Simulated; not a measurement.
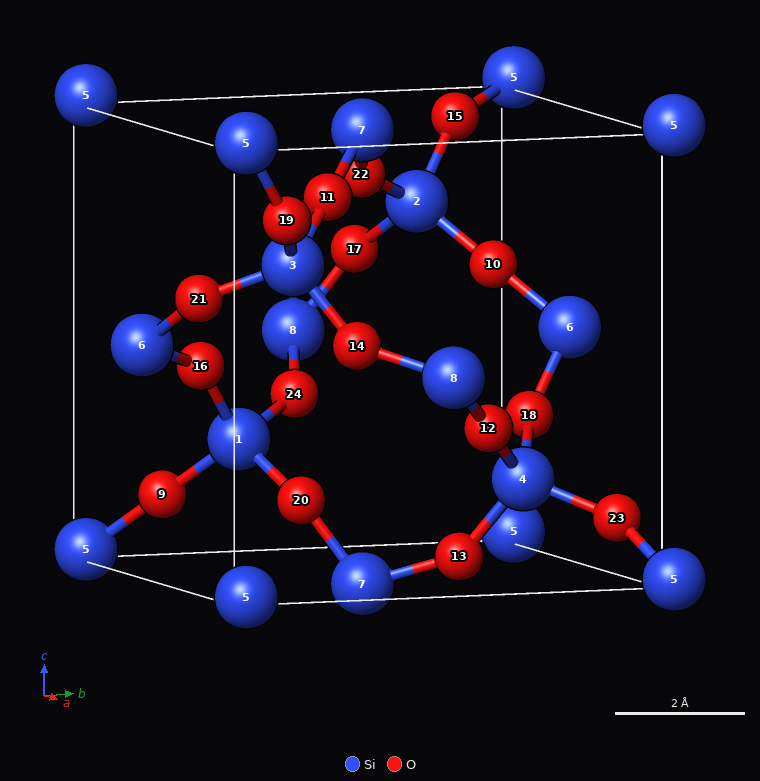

**Figure 1.** The input geometry (ball-and-stick view of the cell of the calculation, seen slightly off an axis; atoms are numbered from 1 in the order of the input). An atom can appear more than once, as a periodic image.

**SiO2: geometry relaxation (part 1 of 3)**

SiO2 (24 atoms in the cell), computed with DFT LDA, scalar-relativistic, plane waves, PAW, no spin polarisation.

The structure derives from an entry of the Crystallography Open Database. Figures and captions count atoms from 1; the log counts them from 0 in places.

Output
```
Engine: dft, x86_64-unknown-linux-gnu
Pseudopotentials: kind: paw
Pseudopotential: Si, paw, valence charge 4, recommended cutoff 420 eV (normal), Si.paw
Pseudopotential: O, paw, valence charge 6, recommended cutoff 420 eV (normal), O.paw
Functional definition: SPW92
  exchange = slater_x
  correlation = pw_c
Crystal: 24 atoms, lattice volume = 357.613 Å³
Basis set: ecut = 420 eV, 6979 PW (Γ)
Bands: 88, of which v1, the nominal top of the filled ones, is band 64 counted from 1 (63 counted from 0)
Symmetry: 12 space group operations
Space group: P213 (ITA 198), of the structure as read, at distance tolerance 7.1e-5 Å
k-points: 11 of 64 (time reversal used)
Non-local potential: Si, projectors of the file, l = 0: 2, l = 1: 2, l = 2: 2
Non-local potential: O, projectors of the file, l = 0: 2, l = 1: 2, l = 2: 1
PAW form: soft (Blöchl's): semilocal exchange-correlation on the pseudo side does not see the compensation charge
PAW frozen core: Si, regenerated for the run's functional, and the local potential with it (the file was generated under x = pbe(κ = 0.804, μ = 0.2195149727645171), c = pbe(β = 0.06672455060314922))
PAW frozen core: O, regenerated for the run's functional, and the local potential with it (the file was generated under x = pbe(κ = 0.804, μ = 0.2195149727645171), c = pbe(β = 0.06672455060314922))
PAW one-centre angular grid: Si, 110 points (default); XC on 64 Gauss nodes
PAW one-centre angular grid: O, 110 points (default); XC on 64 Gauss nodes
Initial density: superposition of atomic densities (neutral atoms: chi_scale 0, normalization atom), corrected by the library's trained network
Initial wavefunctions: pseudopotential atomic-orbital guess
Functional: x = slater, c = lda
SCF iter   1: F=—  HF=-13781.525282 eV  |F-HF|=—  |Δ(HF+E_count)|=         —  Δρ=1.21e-2  dr2=4.71e-1  ethr=1.77e-3  ⟨swp⟩=7.5  Hψ=5119  notcnv=0  defer=24
preconditioner: auto → Resta (q_TF=auto, 2.299 Å⁻¹)  ε∞=2.9  [insulator: Δε(μ)=5.422 eV  Ē_g=16.318 eV  σ=0.020 eV  W_gap=1.00  n_scr=80 (ndim 8)  ℏωp=22.2 eV  f_vac=0.256  D(μ)=0.00/eV (n_scr^D=0)  ε∞_Penn≈2.9]
SCF iter   2: F=—  HF=-13781.388748 eV  |F-HF|=—  |Δ(HF+E_count)|=   1.37e-1  Δρ=3.24e-3  dr2=1.21e-2  ethr=3.68e-4  ⟨swp⟩=2.2  Hψ=1714  notcnv=0  defer=205
SCF iter   3: F=—  HF=-13781.385183 eV  |F-HF|=—  |Δ(HF+E_count)|=   3.56e-3  Δρ=1.43e-3  dr2=4.11e-3  ethr=9.43e-6  ⟨swp⟩=3.0  Hψ=1478  notcnv=0  defer=205
SCF iter   4: F=—  HF=-13781.383931 eV  |F-HF|=—  |Δ(HF+E_count)|=   1.25e-3  Δρ=4.28e-4  dr2=4.53e-4  ethr=3.21e-6  ⟨swp⟩=1.0  Hψ=763  notcnv=0  defer=205
SCF iter   5: F=—  HF=-13781.383850 eV  |F-HF|=—  |Δ(HF+E_count)|=   8.09e-5  Δρ=1.43e-4  dr2=5.74e-5  ethr=3.54e-7  ⟨swp⟩=2.8  Hψ=1508  notcnv=0  defer=205
SCF iter   6: F=—  HF=-13781.384227 eV  |F-HF|=—  |Δ(HF+E_count)|=   3.77e-4  Δρ=1.76e-5  dr2=1.32e-6  ethr=4.48e-8  ⟨swp⟩=2.0  Hψ=1314  notcnv=0  defer=205
SCF iter   7: F=-13781.384229 eV  HF=-13781.384229 eV  |F-HF|=1.07e-7  |Δ(HF+E_count)|=   2.16e-6  Δρ=3.56e-6  dr2=4.96e-8  ethr=7.81e-11  ⟨swp⟩=17.4  Hψ=8993  notcnv=0
SCF 1 converged in 7 iterations: F = -13781.384229 eV  dr2 = 4.96e-8
  greatest PAW one-centre occupation: 0.857 electrons in one spin orbital (limit 2), on the O atom at site 23 (counted from 0), in its partial waves of l = 0
relax step   1: F+E_penalty+E_count = -13781.38422914 eV  Δ(F+E_penalty+E_count) = +0.000e0 eV  max|allowed force component| = 7.287e-3 eV/Å  Δτ_max = 0.0000 Å  P = -0.203 GPa  Ω = 357.613 Å³  (7 SCF iters, dr2 threshold 1.00e-7 eV, accepted)
Crystal: 24 atoms, lattice volume = 357.152 Å³
Initial density: handed on by an earlier stage of this run
Initial wavefunctions: those handed on with the density
iter 1 solved again at ethr=2.42e-7 eV; its pass at ethr=3.10e-3 eV (dr2=3.10e-4 eV) is discarded
SCF iter   1: F=—  HF=-13781.386552 eV  |F-HF|=—  |Δ(HF+E_count)|=         —  Δρ=3.39e-4  dr2=2.80e-4  ethr=2.42e-7  ⟨swp⟩=3.0  Hψ=3644  notcnv=0
preconditioner: auto → Resta (q_TF=auto, 2.299 Å⁻¹)  ε∞=2.8  [insulator: Δε(μ)=5.600 eV  Ē_g=16.454 eV  σ=0.020 eV  W_gap=1.00  n_scr=80 (ndim 8)  ℏωp=22.2 eV  f_vac=0.243  D(μ)=0.00/eV (n_scr^D=0)  ε∞_Penn≈2.8]
SCF iter   2: F=—  HF=-13781.386474 eV  |F-HF|=—  |Δ(HF+E_count)|=   7.80e-5  Δρ=1.67e-4  dr2=5.12e-5  ethr=2.18e-7  ⟨swp⟩=2.3  Hψ=1479  notcnv=0
SCF iter   3: F=—  HF=-13781.386855 eV  |F-HF|=—  |Δ(HF+E_count)|=   3.80e-4  Δρ=5.37e-5  dr2=7.26e-6  ethr=4.00e-8  ⟨swp⟩=2.3  Hψ=1663  notcnv=0
SCF iter   4: F=—  HF=-13781.386853 eV  |F-HF|=—  |Δ(HF+E_count)|=   1.42e-6  Δρ=8.07e-6  dr2=2.12e-7  ethr=5.67e-9  ⟨swp⟩=2.0  Hψ=1396  notcnv=0
SCF iter   5: F=-13781.386853 eV  HF=-13781.386853 eV  |F-HF|=1.30e-8  |Δ(HF+E_count)|=   1.29e-7  Δρ=4.13e-6  dr2=5.19e-8  ethr=8.07e-11  ⟨swp⟩=12.5  Hψ=7018  notcnv=0
SCF 2 converged in 5 iterations: F = -13781.386853 eV  dr2 = 5.19e-8
  greatest PAW one-centre occupation: 0.857 electrons in one spin orbital (limit 2), on the O atom at site 21 (counted from 0), in its partial waves of l = 0
relax step   2: F+E_penalty+E_count = -13781.38685331 eV  Δ(F+E_penalty+E_count) = -2.624e-3 eV  max|allowed force component| = 1.101e-2 eV/Å  Δτ_max = 0.0020 Å  P = -0.095 GPa  Ω = 357.152 Å³  energy of the carried Pulay correction = +2.034e-3 eV  (5 SCF iters, dr2 threshold 1.03e-7 eV, accepted)
Crystal: 24 atoms, lattice volume = 355.490 Å³
iter 1 solved again at ethr=3.91e-6 eV; its pass at ethr=3.10e-3 eV (dr2=5.01e-3 eV) is discarded
SCF iter   1: F=—  HF=-13781.396797 eV  |F-HF|=—  |Δ(HF+E_count)|=         —  Δρ=1.46e-3  dr2=4.81e-3  ethr=3.91e-6  ⟨swp⟩=3.6  Hψ=4793  notcnv=0  defer=1
preconditioner: auto → Resta (q_TF=auto, 2.301 Å⁻¹)  ε∞=2.8  [insulator: Δε(μ)=5.616 eV  Ē_g=16.473 eV  σ=0.020 eV  W_gap=1.00  n_scr=80 (ndim 8)  ℏωp=22.3 eV  f_vac=0.239  D(μ)=0.00/eV (n_scr^D=0)  ε∞_Penn≈2.8]
SCF iter   2: F=—  HF=-13781.395523 eV  |F-HF|=—  |Δ(HF+E_count)|=   1.27e-3  Δρ=7.51e-4  dr2=1.03e-3  ethr=3.76e-6  ⟨swp⟩=2.0  Hψ=1496  notcnv=0
SCF iter   3: F=—  HF=-13781.395264 eV  |F-HF|=—  |Δ(HF+E_count)|=   2.60e-4  Δρ=2.31e-4  dr2=1.36e-4  ethr=8.08e-7  ⟨swp⟩=2.3  Hψ=1655  notcnv=0
SCF iter   4: F=—  HF=-13781.395234 eV  |F-HF|=—  |Δ(HF+E_count)|=   2.93e-5  Δρ=3.86e-5  dr2=3.87e-6  ethr=1.06e-7  ⟨swp⟩=2.0  Hψ=1496  notcnv=0
SCF iter   5: F=—  HF=-13781.395634 eV  |F-HF|=—  |Δ(HF+E_count)|=   4.00e-4  Δρ=1.35e-5  dr2=6.07e-7  ethr=3.03e-9  ⟨swp⟩=3.0  Hψ=1780  notcnv=0
SCF iter   6: F=—  HF=-13781.395635 eV  |F-HF|=—  |Δ(HF+E_count)|=   2.00e-7  Δρ=7.80e-6  dr2=1.94e-7  ethr=4.74e-10  ⟨swp⟩=2.0  Hψ=1603  notcnv=0
SCF iter   7: F=-13781.395635 eV  HF=-13781.395635 eV  |F-HF|=8.37e-9  |Δ(HF+E_count)|=   4.55e-8  Δρ=1.97e-6  dr2=1.57e-8  ethr=1.75e-11  ⟨swp⟩=10.1  Hψ=6826  notcnv=0
SCF 3 converged in 7 iterations: F = -13781.395635 eV  dr2 = 1.57e-8
  greatest PAW one-centre occupation: 0.857 electrons in one spin orbital (limit 2), on the O atom at site 22 (counted from 0), in its partial waves of l = 0
relax step   3: F+E_penalty+E_count = -13781.39563463 eV  Δ(F+E_penalty+E_count) = -8.781e-3 eV  max|allowed force component| = 2.115e-2 eV/Å  Δτ_max = 0.0101 Å  P = +0.136 GPa  Ω = 355.490 Å³  energy of the carried Pulay correction = +9.383e-3 eV  (7 SCF iters, dr2 threshold 2.24e-8 eV, accepted)
Crystal: 24 atoms, lattice volume = 353.037 Å³
Basis set: ecut = 420 eV, 6931 PW (Γ)
iter 1 solved again at ethr=1.30e-5 eV; its pass at ethr=3.10e-3 eV (dr2=1.67e-2 eV) is discarded
SCF iter   1: F=—  HF=-13781.414809 eV  |F-HF|=—  |Δ(HF+E_count)|=         —  Δρ=2.78e-3  dr2=1.80e-2  ethr=1.30e-5  ⟨swp⟩=4.6  Hψ=4940  notcnv=0
preconditioner: auto → Resta (q_TF=auto, 2.304 Å⁻¹)  ε∞=2.8  [insulator: Δε(μ)=5.626 eV  Ē_g=16.470 eV  σ=0.020 eV  W_gap=1.00  n_scr=80 (ndim 8)  ℏωp=22.4 eV  f_vac=0.234  D(μ)=0.00/eV (n_scr^D=0)  ε∞_Penn≈2.8]
SCF iter   2: F=—  HF=-13781.409584 eV  |F-HF|=—  |Δ(HF+E_count)|=   5.22e-3  Δρ=1.44e-3  dr2=4.29e-3  ethr=1.30e-5  ⟨swp⟩=2.0  Hψ=1496  notcnv=0
SCF iter   3: F=—  HF=-13781.408230 eV  |F-HF|=—  |Δ(HF+E_count)|=   1.35e-3  Δρ=3.37e-4  dr2=2.77e-4  ethr=3.35e-6  ⟨swp⟩=2.2  Hψ=1361  notcnv=0
SCF iter   4: F=—  HF=-13781.408167 eV  |F-HF|=—  |Δ(HF+E_count)|=   6.38e-5  Δρ=7.82e-5  dr2=1.38e-5  ethr=2.17e-7  ⟨swp⟩=2.0  Hψ=1551  notcnv=0
SCF iter   5: F=—  HF=-13781.408559 eV  |F-HF|=—  |Δ(HF+E_count)|=   3.92e-4  Δρ=1.97e-5  dr2=1.41e-6  ethr=1.08e-8  ⟨swp⟩=2.3  Hψ=1607  notcnv=0
SCF iter   6: F=—  HF=-13781.408560 eV  |F-HF|=—  |Δ(HF+E_count)|=   9.14e-7  Δρ=1.57e-5  dr2=6.86e-7  ethr=1.10e-9  ⟨swp⟩=2.0  Hψ=1600  notcnv=0
SCF iter   7: F=-13781.408560 eV  HF=-13781.408559 eV  |F-HF|=2.31e-8  |Δ(HF+E_count)|=   2.18e-8  Δρ=2.06e-6  dr2=1.57e-8  ethr=3.62e-11  ⟨swp⟩=10.8  Hψ=7967  notcnv=0
SCF 4 converged in 7 iterations: F = -13781.408560 eV  dr2 = 1.57e-8
relax step   4: F+E_penalty+E_count = -13781.40855950 eV  Δ(F+E_penalty+E_count) = -1.292e-2 eV  max|allowed force component| = 1.026e-2 eV/Å  Δτ_max = 0.0225 Å  P = +0.013 GPa  Ω = 353.037 Å³  energy of the carried Pulay correction = +2.030e-2 eV  (7 SCF iters, dr2 threshold 4.64e-8 eV, accepted)
Crystal: 24 atoms, lattice volume = 352.722 Å³
iter 1 solved again at ethr=2.98e-7 eV; its pass at ethr=3.10e-3 eV (dr2=3.81e-4 eV) is discarded
SCF iter   1: F=—  HF=-13781.409790 eV  |F-HF|=—  |Δ(HF+E_count)|=         —  Δρ=4.30e-4  dr2=3.59e-4  ethr=2.98e-7  ⟨swp⟩=3.0  Hψ=4329  notcnv=0
preconditioner: auto → Resta (q_TF=auto, 2.304 Å⁻¹)  ε∞=2.8  [insulator: Δε(μ)=5.625 eV  Ē_g=16.468 eV  σ=0.020 eV  W_gap=1.00  n_scr=80 (ndim 8)  ℏωp=22.4 eV  f_vac=0.234  D(μ)=0.00/eV (n_scr^D=0)  ε∞_Penn≈2.8]
SCF iter   2: F=—  HF=-13781.409702 eV  |F-HF|=—  |Δ(HF+E_count)|=   8.81e-5  Δρ=2.29e-4  dr2=9.38e-5  ethr=2.80e-7  ⟨swp⟩=1.3  Hψ=1112  notcnv=0
SCF iter   3: F=—  HF=-13781.409685 eV  |F-HF|=—  |Δ(HF+E_count)|=   1.61e-5  Δρ=5.32e-5  dr2=6.65e-6  ethr=7.32e-8  ⟨swp⟩=2.3  Hψ=1560  notcnv=0
SCF iter   4: F=—  HF=-13781.410072 eV  |F-HF|=—  |Δ(HF+E_count)|=   3.87e-4  Δρ=1.24e-5  dr2=3.63e-7  ethr=5.19e-9  ⟨swp⟩=2.0  Hψ=1601  notcnv=0
SCF iter   5: F=—  HF=-13781.410073 eV  |F-HF|=—  |Δ(HF+E_count)|=   9.98e-8  Δρ=4.26e-6  dr2=6.04e-8  ethr=2.83e-10  ⟨swp⟩=2.0  Hψ=1449  notcnv=0
SCF iter   6: F=—  HF=-13781.410073 eV  |F-HF|=—  |Δ(HF+E_count)|=   1.23e-8  Δρ=1.83e-6  dr2=1.23e-8  ethr=4.72e-11  ⟨swp⟩=2.0  Hψ=1569  notcnv=0
SCF iter   7: F=-13781.410073 eV  HF=-13781.410073 eV  |F-HF|=9.31e-10  |Δ(HF+E_count)|=   4.55e-9  Δρ=4.12e-7  dr2=8.49e-10  ethr=5.14e-12  ⟨swp⟩=10.8  Hψ=5976  notcnv=0
SCF 5 converged in 7 iterations: F = -13781.410073 eV  dr2 = 8.49e-10
relax step   5: F+E_penalty+E_count = -13781.41007259 eV  Δ(F+E_penalty+E_count) = -1.513e-3 eV  max|allowed force component| = 5.160e-4 eV/Å  Δτ_max = 0.0032 Å  P = +0.000 GPa  Ω = 352.722 Å³  energy of the carried Pulay correction = +2.170e-2 eV  (7 SCF iters, dr2 threshold 6.58e-9 eV, accepted)
Initial wavefunctions: pseudopotential atomic-orbital guess (no wavefunctions were taken with the density)
iter 1 solved again at ethr=4.61e-7 eV; its pass at ethr=3.10e-3 eV (dr2=5.89e-4 eV) is discarded
SCF iter   1: F=—  HF=-13781.390441 eV  |F-HF|=—  |Δ(HF+E_count)|=         —  Δρ=1.21e-4  dr2=7.50e-6  ethr=4.61e-7  ⟨swp⟩=5.1  Hψ=7489  notcnv=0
preconditioner: auto → Resta (q_TF=auto, 2.304 Å⁻¹)  ε∞=2.8  [insulator: Δε(μ)=5.624 eV  Ē_g=16.468 eV  σ=0.020 eV  W_gap=1.00  n_scr=80 (ndim 8)  ℏωp=22.4 eV  f_vac=0.234  D(μ)=0.00/eV (n_scr^D=0)  ε∞_Penn≈2.8]
SCF iter   2: F=—  HF=-13781.390839 eV  |F-HF|=—  |Δ(HF+E_count)|=   3.98e-4  Δρ=5.58e-5  dr2=1.86e-6  ethr=5.86e-9  ⟨swp⟩=2.3  Hψ=1626  notcnv=0
SCF iter   3: F=—  HF=-13781.390839 eV  |F-HF|=—  |Δ(HF+E_count)|=   2.44e-7  Δρ=1.99e-5  dr2=1.77e-7  ethr=1.45e-9  ⟨swp⟩=2.0  Hψ=1483  notcnv=0
SCF iter   4: F=—  HF=-13781.390839 eV  |F-HF|=—  |Δ(HF+E_count)|=   3.14e-8  Δρ=5.86e-7  dr2=5.80e-10  ethr=1.38e-10  ⟨swp⟩=2.5  Hψ=1599  notcnv=0
SCF iter   5: F=-13781.390839 eV  HF=-13781.390839 eV  |F-HF|=5.28e-11  |Δ(HF+E_count)|=  1.00e-10  Δρ=2.06e-7  dr2=1.08e-10  ethr=1.00e-12  ⟨swp⟩=9.1  Hψ=5379  notcnv=0
SCF 6 converged in 5 iterations: F = -13781.390839 eV  dr2 = 1.08e-10
  greatest PAW one-centre occupation: 0.857 electrons in one spin orbital (limit 2), on the O atom at site 15 (counted from 0), in its partial waves of l = 0
relax step   6: F+E_penalty+E_count = -13781.39083922 eV  Δ(F+E_penalty+E_count) = +1.923e-2 eV  max|allowed force component| = 4.492e-4 eV/Å  Δτ_max = 0.0000 Å  P = -0.096 GPa  Ω = 352.722 Å³  stress off target by 9.58e-2 GPa  SCF on the basis re-selected at this cell (its energy is not comparable with the rows above)  (5 SCF iters)
basis re-selected at this cell: Δ(F+E_penalty+E_count) = +1.923e-2 eV, ΔP = -0.096 GPa vs the last step (what re-selecting the basis moved, of the pressure what is left beyond the Pulay correction that the steps carried, after the strain that the cell walked since its last selection, with what the two solves' SCF thresholds leave and, on support functions, any second-order correction that the steps lacked; it is no measure of the basis error at this ecutwfc). This SCF's stress stands 9.58e-2 GPa from its target on what of the cell is left free (relax.cell.stress_tol is 5.00e-2 GPa) and its largest allowed force component is 4.49e-4 eV/Å (relax.f_tol is 5.00e-3 eV/Å): not within both, so this SCF does not close the relaxation
Crystal: 24 atoms, lattice volume = 351.200 Å³
Basis set: ecut = 420 eV, 6859 PW (Γ)
iter 1 solved again at ethr=3.59e-6 eV; its pass at ethr=3.10e-3 eV (dr2=4.60e-3 eV) is discarded
SCF iter   1: F=—  HF=-13781.399363 eV  |F-HF|=—  |Δ(HF+E_count)|=         —  Δρ=1.45e-3  dr2=4.69e-3  ethr=3.59e-6  ⟨swp⟩=3.3  Hψ=4769  notcnv=0
preconditioner: auto → Resta (q_TF=auto, 2.306 Å⁻¹)  ε∞=2.9  [insulator: Δε(μ)=5.639 eV  Ē_g=16.480 eV  σ=0.020 eV  W_gap=1.00  n_scr=80 (ndim 8)  ℏωp=22.4 eV  f_vac=0.231  D(μ)=0.00/eV (n_scr^D=0)  ε∞_Penn≈2.9]
SCF iter   2: F=—  HF=-13781.398091 eV  |F-HF|=—  |Δ(HF+E_count)|=   1.27e-3  Δρ=7.54e-4  dr2=1.07e-3  ethr=3.59e-6  ⟨swp⟩=2.0  Hψ=1496  notcnv=0
SCF iter   3: F=—  HF=-13781.397803 eV  |F-HF|=—  |Δ(HF+E_count)|=   2.89e-4  Δρ=2.20e-4  dr2=1.21e-4  ethr=8.36e-7  ⟨swp⟩=2.9  Hψ=1745  notcnv=0
SCF iter   4: F=—  HF=-13781.397774 eV  |F-HF|=—  |Δ(HF+E_count)|=   2.84e-5  Δρ=3.98e-5  dr2=3.68e-6  ethr=9.43e-8  ⟨swp⟩=2.0  Hψ=1496  notcnv=0
SCF iter   5: F=—  HF=-13781.398182 eV  |F-HF|=—  |Δ(HF+E_count)|=   4.08e-4  Δρ=1.18e-5  dr2=4.68e-7  ethr=2.88e-9  ⟨swp⟩=2.1  Hψ=1669  notcnv=0
SCF iter   6: F=—  HF=-13781.398182 eV  |F-HF|=—  |Δ(HF+E_count)|=   2.07e-7  Δρ=7.90e-6  dr2=1.86e-7  ethr=3.65e-10  ⟨swp⟩=2.0  Hψ=1606  notcnv=0
SCF iter   7: F=-13781.398182 eV  HF=-13781.398182 eV  |F-HF|=7.61e-9  |Δ(HF+E_count)|=   2.36e-8  Δρ=1.21e-6  dr2=6.79e-9  ethr=1.79e-11  ⟨swp⟩=9.2  Hψ=6663  notcnv=0
SCF 7 converged in 7 iterations: F = -13781.398182 eV  dr2 = 6.79e-9
  greatest PAW one-centre occupation: 0.858 electrons in one spin orbital (limit 2), on the O atom at site 22 (counted from 0), in its partial waves of l = 0
relax step   7: F+E_penalty+E_count = -13781.39818217 eV  Δ(F+E_penalty+E_count) = -7.343e-3 eV  max|allowed force component| = 1.560e-3 eV/Å  Δτ_max = 0.0109 Å  P = -0.013 GPa  Ω = 351.200 Å³  energy of the carried Pulay correction = +6.708e-3 eV  (7 SCF iters, dr2 threshold 2.29e-8 eV, accepted)
Crystal: 24 atoms, lattice volume = 350.446 Å³
iter 1 solved again at ethr=1.05e-6 eV; its pass at ethr=3.10e-3 eV (dr2=1.34e-3 eV) is discarded
```

Time and hardware: the LDA cell relaxation behind this (24 atoms in its input) took 50 s of wall time on 4 threads of virtual AMD Turin (Zen 5), with a peak memory of 1 GiB. The command was `dft run input.yaml --threads 4 --pin off --max-ram 10240MiB --backend cpu --events-out ev --progress --plain --runs-dir out`. The host was shared with other jobs. The program was a development build.
